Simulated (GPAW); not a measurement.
System: Nb₃Sn (space group Pm-3n).

Calculation (GPAW 26.7.0): PAW DFT in plane waves, on a grid or in atomic orbitals, no spin polarisation; energies at scaled volumes of the given cell, shape and fractions fixed, counted from the fit's minimum, third-order Birch-Murnaghan fit. All runs: no spin polarisation.

- k mesh: 4×4×4
- occupations: Fermi–Dirac
- smearing width: 0.05 eV
- wave cutoff: 600 eV

Settings that differ: LDA: potentials GPAW-PAW-data-sets-(gpaw-data-1.2.1); PBEsol + D3: potentials PAW-data-sets-made-by gpaw-setup-for-the-functional.

Predict the energy against volume, with one curve for each functional. The cases: LDA; PBEsol + D3.

The fitted equilibrium volumes, smallest first, are PBEsol + D3 17.554, LDA 17.646 Å³/atom. The fitted bulk moduli, smallest first, are LDA 184.0, PBEsol + D3 185.4 GPa.

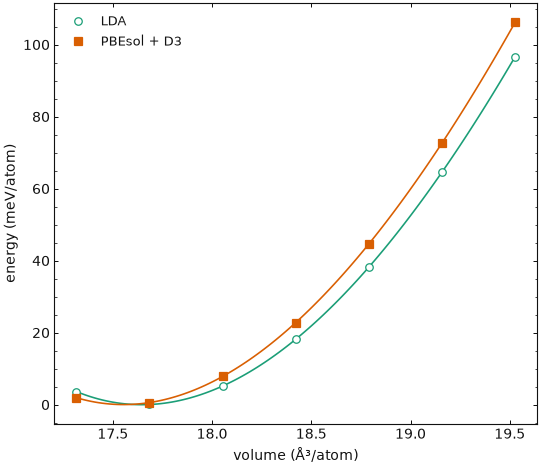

Wall time of the runs with 8 atoms in the input: LDA equation of state, 7.2 min; PBEsol+D3 equation of state, 7.8 min. They ran on one thread of AMD EPYC 7B13 (Zen 3). This isn't a like-for-like benchmark. The hosts were shared with other jobs, which can slow a run.
